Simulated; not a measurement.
Run report: Al$_{3}$As$_{3}$H, single-point calculation

- system: Al$_{3}$As$_{3}$H (slab, 7 atoms in the cell)
- method: DFT, PBEsol, plane waves, PAW

The structure derives from an entry of the Crystallography Open Database.

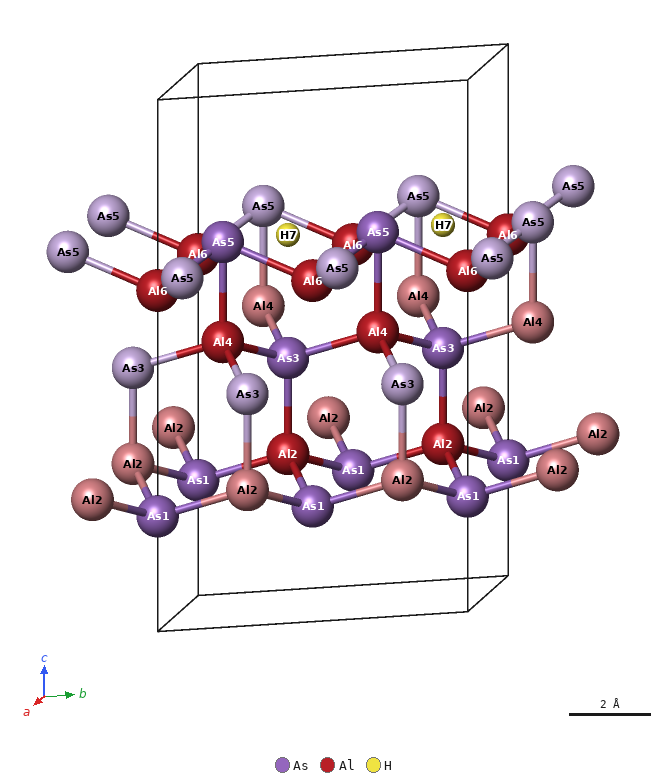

Fig. 1: The input geometry (ball-and-stick view of the 1 × 2 repeat of the cell, with the vacuum cut short, seen slightly off an axis; neighbours outside the cell are drawn fainter; atoms are numbered from 1 in the order of the input). An atom can appear more than once, as a periodic image.

## Input
```yaml
crystal:
  lattice:
    - [4.012545656, 0.0, 0.0]
    - [-2.006272828, 3.474966472, 0.0]
    - [0.0, 0.0, 26.3715170702]
  atoms:
    - { symbol: As, position: [0.0, 0.0, 0.3223174448], spin: 2.0 }
    - { symbol: Al, position: [0.3333333333, 0.6666666667, 0.3533758573] }
    - { symbol: As, position: [0.3333333333, 0.6666666667, 0.4465510944] }
    - { symbol: Al, position: [0.6666666667, 0.3333333333, 0.4771395817] }
    - { symbol: As, position: [0.6666666667, 0.3333333333, 0.5742481655] }
    - { symbol: Al, position: [0.0, 0.0, 0.5419802597] }
    - { symbol: H, position: [0.3333333333, 0.6666666667, 0.5662948694], spin: 1.0 }
basis:
  ecutwfc: 420
kpoints:
  mp_grid: { grid: [9, 9, 1] }
hamiltonian:
  xc: pbesol
scf:
  occupations: { method: gaussian, width: 0.05 }
  max_iter: 75
output:
  forces: true
  eigenvalues: true
efield:
  axis: 3
  dipole_correction: true
  ramp_width: 0.04
```

Hardware: 2 threads of Intel Xeon @ 2.50GHz (Skylake/Cascade Lake), 32 GiB of memory available, shared host.

Run as:
```bash
dft run input.yaml --threads 2 --pin off --max-ram 5120MiB --backend cpu --events-out ev --progress --plain --runs-dir out
```

## Output
```
Error: inconsistent input (magnetization.spin_polarized): false but per-atom `spin:`, `per_species`, `initial_magnetization`, `magnetic_field`, or `spin_locking` is set
```

## Outcome

```json
{"quantity": "outcome", "value": "refused by the program"}
```

This input holds a deliberate fault: a moment without spin polarisation (`magnetization` and `crystal.atoms[0].spin`). The program refused the input: “inconsistent input (magnetization.spin_polarized): false but per-atom `spin:`, `per_species`, `initial_magnetization`, `magnetic_field`, or `spin_locking` is set”

Timing: the run behind this (7 atoms in its input) lasted 0.03 s of wall time on 2 threads of Intel Xeon Platinum 8259CL (Skylake/Cascade Lake). The machine was shared, and the program was a development build.
